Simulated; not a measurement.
System: YHg, space group Pm-3m (No. 221).

Structure:
```xyz
2
Lattice="3.6820 0.0000 0.0000 0.0000 3.6820 0.0000 0.0000 0.0000 3.6820" Properties=species:S:1:pos:R:3 pbc="T T T"
Y     1.8410    1.8410    1.8410
Hg    0.0000    0.0000    0.0000
```

Method: periodic Kohn-Sham DFT of a crystal at fixed atoms, scaled to the stated factor times the given cell; pressure positive in compression, energy less spherical unpolarised free atoms. Level: PBE, no spin-orbit coupling.

method all-electron LAPW; relativity scalar; k mesh 11×11×11; occupations Fermi–Dirac; smearing width 0.05 eV; basis error target 0.25 (meV/atom); nucleus Gaussian.

V(given) is 24.96 Å³/atom.

Predict the energy less free atoms and pressure against V/V(given). The V/V(given) takes the values 0.941, 0.970, 1.000, 1.030, 1.060.

A third-order Birch–Murnaghan fit gives V0 = 25.89 Å³/atom, B0 = 65.6 GPa and B′ = 4.5. The energy less free atoms is −2.8583 eV/atom at V/V(given) 0.941 and −2.9110 eV/atom at 1.060; the lowest computed point is at V/V(given) 1.030 (−2.9132 eV/atom), and no other minimum shows. The pressure falls from 7.992 GPa at V/V(given) 0.941 to −1.356 GPa at 1.060, and changes sign near 1.038.

| V/V(given) | energy less free atoms (eV/atom) | pressure (GPa) |
| --- | --- | --- |
| 0.941 | −2.8583 | 7.992 |
| 0.970 | −2.8883 | 5.112 |
| 1.000 | −2.9062 | 2.604 |
| 1.030 | −2.9132 | 0.465 |
| 1.060 | −2.9110 | −1.356 |

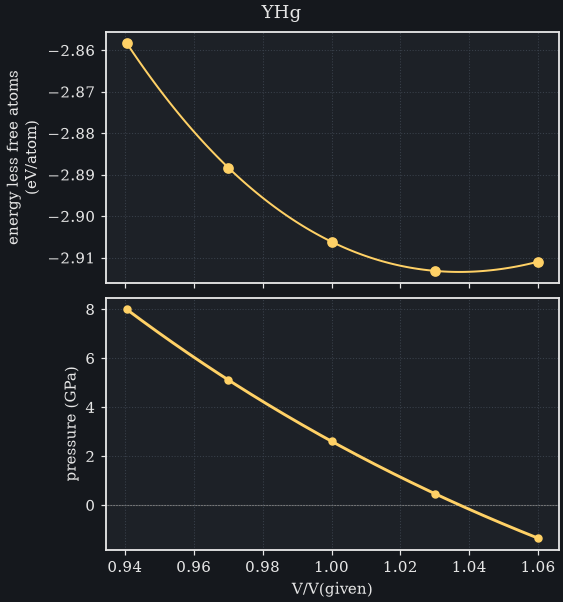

Limits of the calculation: no spin-orbit coupling on heavy atoms.

Time and hardware: 5 timed runs behind this (inputs of 2 atoms) needed 25 to 34 s of wall time each (median 25 s), on one thread (processor not recorded). The program was a development build.
